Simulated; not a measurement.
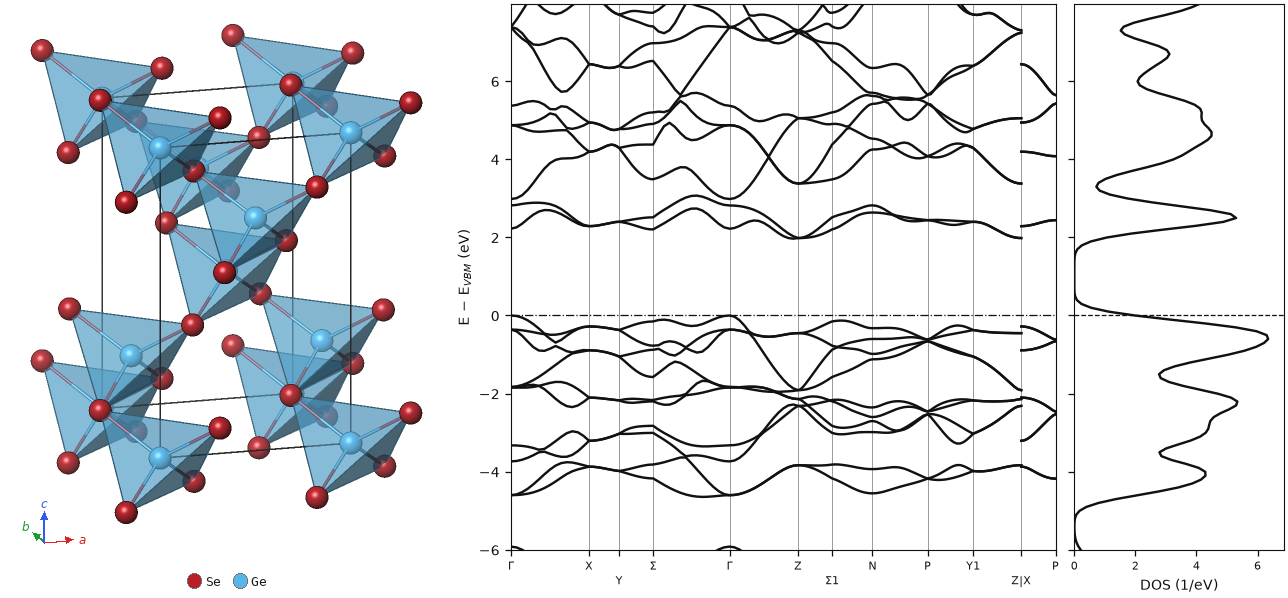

Band structure and density of states, beside the structure. Energies are counted from the top of the valence band. The DOS curve is built from the levels of the k mesh with Gaussians 0.55 eV wide, which also blur the band edges; ripples of that width can come from the mesh.

System: GeSe₂, space group I-42d (No. 122), 6 atoms in the primitive cell.

```cif
data_structure
_symmetry_space_group_name_H-M 'I-42d'
_symmetry_Int_Tables_number 122
_cell_length_a 5.9366
_cell_length_b 5.9366
_cell_length_c 9.5713
_cell_angle_alpha 90.000
_cell_angle_beta 90.000
_cell_angle_gamma 90.000
_cell_volume 337.33
loop_
_atom_site_label
_atom_site_type_symbol
_atom_site_symmetry_multiplicity
_atom_site_Wyckoff_symbol
_atom_site_fract_x
_atom_site_fract_y
_atom_site_fract_z
_atom_site_occupancy
Se1 Se 8 d 0.75000 0.73796 0.37500 1
Ge1 Ge 4 a 0.00000 0.00000 0.00000 1
```

r2SCAN, built-in PAW, no spin polarisation, no spin-orbit coupling, 6×6×6 k mesh, 500 eV cutoff.

What does the band structure say about the gap?

The bands leave a gap. The gap along this path is 1.97 eV and indirect, from the valence-band top at Γ to the conduction-band bottom between Γ and Z; the smallest direct gap is 2.22 eV, at Γ. At Z the lowest conduction band lies only 0.02 eV higher.

What are the direct gaps at Γ, N and X?

The direct gaps are 2.22 eV at Γ, 2.96 eV at N and 2.57 eV at X.

How many bands meet at the valence-band top?

The top valence level at Γ is a single band, not degenerate (spin aside).

Spin-orbit coupling is left out, which matters for Se and Ge. The PAW data sets were made with another functional. LDA, GGA and most meta-GGA functionals understate gaps. The cell comes from a database of computed structures, and whether it is the stable form of this composition wasn't checked. In reduced coordinates of the cell that was run, X is (0, 0, 0.5), Y is (−0.192, 0.192, 0.5), Σ is (−0.346, 0.346, 0.346), Z is (0.5, 0.5, −0.5), Σ1 is (0.346, 0.654, −0.346), N is (0, 0.5, 0), P is (0.25, 0.25, 0.25) and Y1 is (0.5, 0.5, −0.192).

A run of the r2SCAN band structure behind this (6 atoms in its input) took 94 s on one thread of Intel Xeon at 2.3 GHz, with a peak memory of 1.5 GiB. Command: `dft run input.yaml --threads 1 --pin off --max-ram 3584MiB --backend cpu --events-out ev --progress --plain --runs-dir out`. The host was shared, so the time is rough. The program was a development build.
